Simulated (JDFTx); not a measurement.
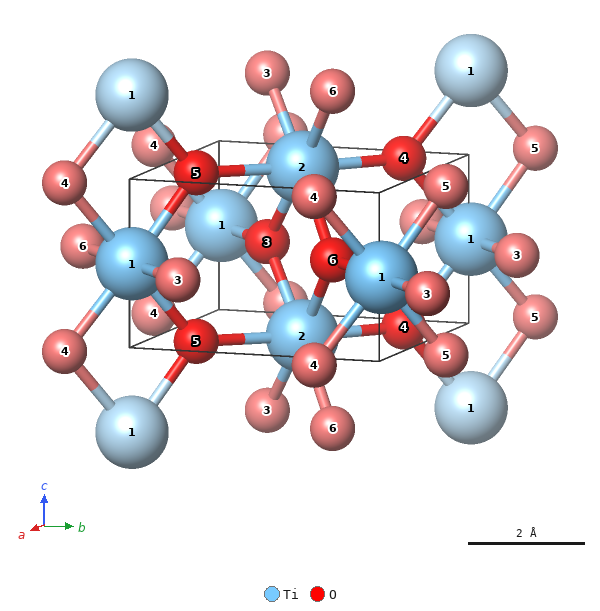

Figure 1. The structure as given in the input (ball-and-stick view of the cell of the calculation, seen slightly off an axis; neighbours outside the cell are drawn fainter; atoms are numbered from 1 in the order of the input). An atom can appear more than once, as a periodic image. Near neighbours in the periodic cell (some may lie outside the picture): Ti has 6 O at 1.91 to 2.02 Å; O has 3 Ti at 1.91 to 2.02 Å.

## Run report: TiO2, single-point calculation

The run: single-point calculation of TiO2 (P1, 6 atoms in the cell). Method and program: Kohn-Sham DFT of a periodic cell, PBEsol, PseudoDojo-SR-PBEsol-0.4.1-standard, no spin polarisation (JDFTx 1.7.0 (patched build)).

The structure derives from a Materials Project entry. It belongs to a series of runs on one base structure; here: atoms moved at random by about 0.05 A.

Input:
```
lattice \
    8.6924327600     0.0000000000     0.0000000000 \
    0.0000000000     8.6924327600     0.0000000000 \
    0.0000000000     0.0000000000     5.5921031727
coords-type Lattice
ion Ti    -0.0071520000     0.0075740000     0.4974220000 1
ion Ti     0.4918730000     0.5106150000    -0.0034650000 1
ion O      0.3065360000     0.3035420000     0.4963890000 1
ion O      0.1892690000     0.8078500000     0.0048570000 1
ion O      0.7955150000     0.1941590000     0.0070300000 1
ion O      0.6990960000     0.7056660000     0.5098970000 1

ion-species pseudo/Ti.upf
ion-species pseudo/O.upf
elec-cutoff 42 336
elec-ex-corr gga-PBEsol
kpoint-folding 6 6 9
elec-smearing Fermi 0.0018374661
elec-n-bands 32
electronic-SCF nIterations 100 energyDiffThreshold 1e-09
electronic-minimize nIterations 30 energyDiffThreshold 1e-7
converge-empty-states yes
forces-output-coords Cartesian

dump-name run.$VAR
dump End Ecomponents EigStats BandEigs Kpoints Forces Stress
```

Hardware: 1 thread of AMD EPYC (Zen 5), 32 GiB of memory available, shared host.

Launched with:
```bash
jdftx -c 1 -i TiO2.in -o TiO2.out
```

Output:
```
*************** JDFTx 1.7.0 (patched build) ***************

Input parsed successfully to the following command list (including defaults):
[... the input with its defaults ...]

---------- Setting up symmetries ----------

Found 16 point-group symmetries of the bravais lattice
Found 1 space-group symmetries with basis
Applied RMS atom displacement 0 bohrs to make symmetries exact.

---------- Initializing the Grid ----------
R =
[      8.69243            0            0  ]
[            0      8.69243            0  ]
[            0            0       5.5921  ]
unit cell volume = 422.53
G =
[   0.722834          0          0  ]
[          0   0.722834          0  ]
[          0          0    1.12358  ]
Minimum fftbox size, Smin = [  72  72  48  ]
Chosen fftbox size, S = [  72  72  48  ]

---------- Initializing tighter grid for wavefunction operations ----------
R =
[      8.69243            0            0  ]
[            0      8.69243            0  ]
[            0            0       5.5921  ]
unit cell volume = 422.53
G =
[   0.722834          0          0  ]
[          0   0.722834          0  ]
[          0          0    1.12358  ]
Minimum fftbox size, Smin = [  52  52  36  ]
Chosen fftbox size, S = [  54  54  36  ]

---------- Exchange Correlation functional ----------
Initalized PBEsol GGA exchange.
Initalized PBEsol GGA correlation.

---------- Setting up pseudopotentials ----------
Width of ionic core gaussian charges (only for fluid interactions / plotting) set to 0

Reading pseudopotential file 'pseudo/Ti.upf':
  'Ti' pseudopotential, 'PBESOL' functional
  Generated using ONCVPSP code by D. R. Hamann
  12 valence electrons, 4 orbitals, 6 projectors, 1001 radial grid points, with lMax = 2
    3S    l: 0   occupation:  2.0   eigenvalue: -2.295026
    3P    l: 1   occupation:  6.0   eigenvalue: -1.424955
    3D    l: 2   occupation:  2.0   eigenvalue: -0.157121
    4S    l: 0   occupation:  2.0   eigenvalue: -0.164537
  Core radius for overlap checks: 1.61 bohrs.

Reading pseudopotential file 'pseudo/O.upf':
  'O' pseudopotential, 'PBESOL' functional
  Generated using ONCVPSP code by D. R. Hamann
  6 valence electrons, 2 orbitals, 5 projectors, 936 radial grid points, with lMax = 2
    2S    l: 0   occupation:  2.0   eigenvalue: -0.874950
    2P    l: 1   occupation:  4.0   eigenvalue: -0.329796
  Core radius for overlap checks: 1.39 bohrs.

Initialized 2 species with 6 total atoms.

Folded 1 k-points by 6x6x9 to 324 k-points.

---------- Setting up k-points, bands, fillings ----------
Adding inversion symmetry to k-mesh for non-inversion-symmetric unit cell.
Reduced to 164 k-points under symmetry.
Computing the number of bands and number of electrons
Calculating initial fillings.
nElectrons:  48.000000   nBands: 32   nStates: 164

----- Setting up reduced wavefunction bases (one per k-point) -----
average nbasis = 5493.750 , ideal nbasis = 5493.205

---------- Setting up ewald sum ----------
Optimum gaussian width for ewald sums = 2.220773 bohr.
Real space sum over 891 unit cells with max indices [  4  4  5  ]
Reciprocal space sum over 2475 terms with max indices [  7  7  5  ]

---------- Allocating electronic variables ----------
Initializing wave functions:  linear combination of atomic orbitals
Ti pseudo-atom occupations:   s ( 2 2 )  p ( 6 )  d ( 2 )
O pseudo-atom occupations:   s ( 2 )  p ( 4 )
	FillingsUpdate:  mu: +0.468619070  nElectrons: 48.000000
LCAOMinimize: Iter:   0  F: -179.8130708823918837  |grad|_K:  4.075e-03  alpha:  1.000e+00
	FillingsUpdate:  mu: +0.441545335  nElectrons: 48.000000
LCAOMinimize: Iter:   1  F: -180.1012752117842695  |grad|_K:  3.694e-03  alpha:  7.595e-02  linmin: -2.979e-01  cgtest:  8.840e-01
LCAOMinimize: 	Predicted alpha/alphaT>3.000000, increasing alphaT to 2.278555e-01.
[... 29 lines of inner loops ...]
LCAOMinimize: Iter:  11  F: -180.6880331034950018  |grad|_K:  1.186e-06  alpha:  2.205e-01  linmin: -5.091e-05  cgtest:  1.067e-03
	FillingsUpdate:  mu: +0.394357484  nElectrons: 48.000000
LCAOMinimize: Iter:  12  F: -180.6880331389992875  |grad|_K:  4.323e-07  alpha:  2.248e-01  linmin: -1.122e-04  cgtest:  3.183e-04
LCAOMinimize: Converged (|Delta F|<1.000000e-06 for 2 iters).

-------- Electronic minimization -----------
Will mix electronic density at each iteration.
	FillingsUpdate:  mu: +0.394357484  nElectrons: 48.000000
	FillingsUpdate:  mu: +0.389549306  nElectrons: 48.000000
SCF: Cycle:  0   F: -180.833523328687392   dF: -1.455e-01   |Residual|: 2.622e-01   |deigs|: 8.485e-03
	FillingsUpdate:  mu: +0.371432351  nElectrons: 48.000000
SCF: Cycle:  1   F: -180.861448061682864   dF: -2.792e-02   |Residual|: 9.676e-02   |deigs|: 1.922e-02
	FillingsUpdate:  mu: +0.366535974  nElectrons: 48.000000
SCF: Cycle:  2   F: -180.873672372788576   dF: -1.222e-02   |Residual|: 4.919e-02   |deigs|: 1.581e-02
	FillingsUpdate:  mu: +0.362837512  nElectrons: 48.000000
SCF: Cycle:  3   F: -180.874780585701387   dF: -1.108e-03   |Residual|: 1.278e-02   |deigs|: 4.246e-03
	FillingsUpdate:  mu: +0.363230968  nElectrons: 48.000000
SCF: Cycle:  4   F: -180.874853005283768   dF: -7.242e-05   |Residual|: 6.382e-03   |deigs|: 1.206e-03
	FillingsUpdate:  mu: +0.363809954  nElectrons: 48.000000
SCF: Cycle:  5   F: -180.874886042606903   dF: -3.304e-05   |Residual|: 2.127e-03   |deigs|: 6.754e-04
	FillingsUpdate:  mu: +0.363515723  nElectrons: 48.000000
SCF: Cycle:  6   F: -180.874894229794307   dF: -8.187e-06   |Residual|: 5.018e-04   |deigs|: 3.909e-04
	FillingsUpdate:  mu: +0.363499134  nElectrons: 48.000000
SCF: Cycle:  7   F: -180.874898321574989   dF: -4.092e-06   |Residual|: 2.650e-04   |deigs|: 1.955e-05
	FillingsUpdate:  mu: +0.363519602  nElectrons: 48.000000
SCF: Cycle:  8   F: -180.874901099773126   dF: -2.778e-06   |Residual|: 1.692e-04   |deigs|: 2.011e-05
	FillingsUpdate:  mu: +0.363530848  nElectrons: 48.000000
SCF: Cycle:  9   F: -180.874903081493272   dF: -1.982e-06   |Residual|: 1.297e-04   |deigs|: 1.375e-05
	FillingsUpdate:  mu: +0.363522419  nElectrons: 48.000000
SCF: Cycle: 10   F: -180.874904472545779   dF: -1.391e-06   |Residual|: 1.146e-04   |deigs|: 1.538e-05
	FillingsUpdate:  mu: +0.363510891  nElectrons: 48.000000
SCF: Cycle: 11   F: -180.874905658476138   dF: -1.186e-06   |Residual|: 5.198e-05   |deigs|: 2.480e-05
	FillingsUpdate:  mu: +0.363507173  nElectrons: 48.000000
SCF: Cycle: 12   F: -180.874906405828938   dF: -7.474e-07   |Residual|: 2.147e-05   |deigs|: 7.446e-06
	FillingsUpdate:  mu: +0.363508297  nElectrons: 48.000000
SCF: Cycle: 13   F: -180.874906868588823   dF: -4.628e-07   |Residual|: 6.852e-05   |deigs|: 3.762e-06
	FillingsUpdate:  mu: +0.363508367  nElectrons: 48.000000
SCF: Cycle: 14   F: -180.874907190167335   dF: -3.216e-07   |Residual|: 1.123e-04   |deigs|: 5.811e-07
	FillingsUpdate:  mu: +0.363509096  nElectrons: 48.000000
SCF: Cycle: 15   F: -180.874907479074153   dF: -2.889e-07   |Residual|: 1.843e-04   |deigs|: 3.017e-06
	FillingsUpdate:  mu: +0.363508260  nElectrons: 48.000000
SCF: Cycle: 16   F: -180.874907676849489   dF: -1.978e-07   |Residual|: 2.077e-04   |deigs|: 2.774e-06
	FillingsUpdate:  mu: +0.363507842  nElectrons: 48.000000
SCF: Cycle: 17   F: -180.874907784632597   dF: -1.078e-07   |Residual|: 2.169e-04   |deigs|: 1.474e-06
	FillingsUpdate:  mu: +0.363508436  nElectrons: 48.000000
SCF: Cycle: 18   F: -180.874907845621465   dF: -6.099e-08   |Residual|: 2.571e-04   |deigs|: 1.546e-06
	FillingsUpdate:  mu: +0.363506323  nElectrons: 48.000000
SCF: Cycle: 19   F: -180.874907930726295   dF: -8.510e-08   |Residual|: 2.337e-04   |deigs|: 7.025e-06
	FillingsUpdate:  mu: +0.363504476  nElectrons: 48.000000
SCF: Cycle: 20   F: -180.874907976041385   dF: -4.532e-08   |Residual|: 1.943e-04   |deigs|: 5.913e-06
	FillingsUpdate:  mu: +0.363501729  nElectrons: 48.000000
SCF: Cycle: 21   F: -180.874908018374555   dF: -4.233e-08   |Residual|: 1.240e-04   |deigs|: 8.535e-06
	FillingsUpdate:  mu: +0.363500777  nElectrons: 48.000000
SCF: Cycle: 22   F: -180.874908032854080   dF: -1.448e-08   |Residual|: 9.750e-05   |deigs|: 3.182e-06
	FillingsUpdate:  mu: +0.363500881  nElectrons: 48.000000
SCF: Cycle: 23   F: -180.874908037188050   dF: -4.334e-09   |Residual|: 9.717e-05   |deigs|: 4.442e-07
	FillingsUpdate:  mu: +0.363500717  nElectrons: 48.000000
SCF: Cycle: 24   F: -180.874908041833777   dF: -4.646e-09   |Residual|: 9.244e-05   |deigs|: 8.749e-07
	FillingsUpdate:  mu: +0.363501127  nElectrons: 48.000000
SCF: Cycle: 25   F: -180.874908031945068   dF: +9.889e-09   |Residual|: 1.341e-04   |deigs|: 3.724e-06
	FillingsUpdate:  mu: +0.363498134  nElectrons: 48.000000
SCF: Cycle: 26   F: -180.874908052117490   dF: -2.017e-08   |Residual|: 5.987e-05   |deigs|: 8.578e-06
	FillingsUpdate:  mu: +0.363497273  nElectrons: 48.000000
SCF: Cycle: 27   F: -180.874908056920049   dF: -4.803e-09   |Residual|: 2.680e-05   |deigs|: 3.224e-06
	FillingsUpdate:  mu: +0.363496021  nElectrons: 48.000000
SCF: Cycle: 28   F: -180.874908058467327   dF: -1.547e-09   |Residual|: 4.671e-06   |deigs|: 3.477e-06
	FillingsUpdate:  mu: +0.363496069  nElectrons: 48.000000
SCF: Cycle: 29   F: -180.874908058885183   dF: -4.179e-10   |Residual|: 2.594e-06   |deigs|: 5.805e-07
	FillingsUpdate:  mu: +0.363496000  nElectrons: 48.000000
SCF: Cycle: 30   F: -180.874908059207286   dF: -3.221e-10   |Residual|: 3.746e-06   |deigs|: 4.999e-07
SCF: Converged (|Delta E|<1.000000e-09 for 2 iters).

Setting wave functions to eigenvectors of Hamiltonian
Converging empty states (this may take a while): |deigs|: 2.577e-05

# Stress tensor in Cartesian coordinates [Eh/a0^3]:
[  9.32117e-05 -5.22352e-06  9.36761e-06  ]
[ -5.22352e-06   9.8316e-05  1.75874e-05  ]
[  9.36761e-06  1.75874e-05  0.000160323  ]

# Ionic positions in lattice coordinates:
ion Ti  -0.007152000000000   0.007574000000000   0.497422000000000 1
ion Ti   0.491873000000000   0.510615000000000  -0.003465000000000 1
ion O   0.306536000000000   0.303542000000000   0.496389000000000 1
ion O   0.189269000000000   0.807850000000000   0.004857000000000 1
ion O   0.795515000000000   0.194159000000000   0.007030000000000 1
ion O   0.699096000000000   0.705666000000000   0.509897000000000 1

# Forces in Cartesian coordinates:
force Ti  -0.001020909266361   0.001648782189378   0.000011501881088 1
force Ti   0.000815377459466  -0.001740632537659  -0.000708032869506 1
force O   0.002276603802408   0.009894966296599   0.004861996766531 1
force O   0.005770020615014  -0.003321681345863   0.000074398215405 1
force O   0.004038850857613   0.005939582873353  -0.001526235971180 1
force O  -0.011887418845769  -0.012425556431295  -0.002697723817321 1

# Energy components:
   Eewald =     -132.0921464309320186
       EH =       42.4611555688935169
     Eloc =     -142.5612682343550262
      Enl =       -8.7271425533251676
      Exc =      -33.7146290798211652
 Exc_core =        4.0282727044081215
       KE =       89.7308499659539791
-------------------------------------
     Etot =     -180.8749080591777840
       TS =        0.0000000000295027
-------------------------------------
        F =     -180.8749080592072858

IonicMinimize: Iter:   0  F: -180.874908059207286  |grad|_K:  5.457e-03
IonicMinimize: None of the convergence criteria satisfied after 0 iterations.

#--- Lowdin population analysis ---
# oxidation-state Ti +1.369 +1.379
# oxidation-state O -0.652 -0.651 -0.649 -0.648

Dumping 'run.eigStats' ...
	eMin: -1.752605 at state 0 ( [ +0.000000 +0.000000 +0.000000 ] spin 0 )
	HOMO: +0.331584 at state 0 ( [ +0.000000 +0.000000 +0.000000 ] spin 0 )
	mu  : +0.363496
	LUMO: +0.396821 at state 159 ( [ +0.500000 +0.500000 +0.000000 ] spin 0 )
	eMax: +0.567963 at state 0 ( [ +0.000000 +0.000000 +0.000000 ] spin 0 )
	HOMO-LUMO gap: +0.065237
	Optical gap  : +0.066285 at state 0 ( [ +0.000000 +0.000000 +0.000000 ] spin 0 )
Done!
```

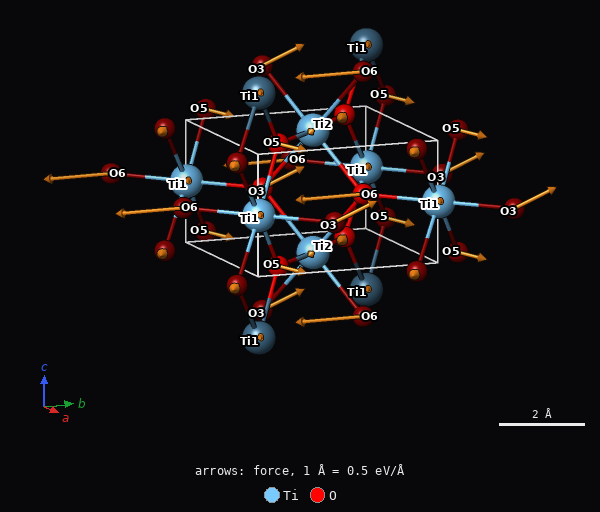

Figure 2. Forces on the atoms as orange arrows (ball-and-stick view of the cell of the calculation, seen slightly off an axis; neighbours outside the cell are drawn fainter; atoms are numbered from 1 in the order of the input). The largest act on O6 (0.90 eV/Å); O3 (0.58 eV/Å); O5 (0.38 eV/Å); O4 (0.34 eV/Å). The geometry is not a stationary point of this energy.

Results in brief:

```tsv
quantity	value
outcome	converged
space group (tolerance 0.01 Å)	P1 (1)
electrons treated	48
free energy	−4921.8570 eV
gap on the k-point mesh	1.78 eV
pressure	−3.45 GPa
largest force (length of the vector)	0.895 eV/Å
wall time	18 min
peak memory	1.8 GiB
```
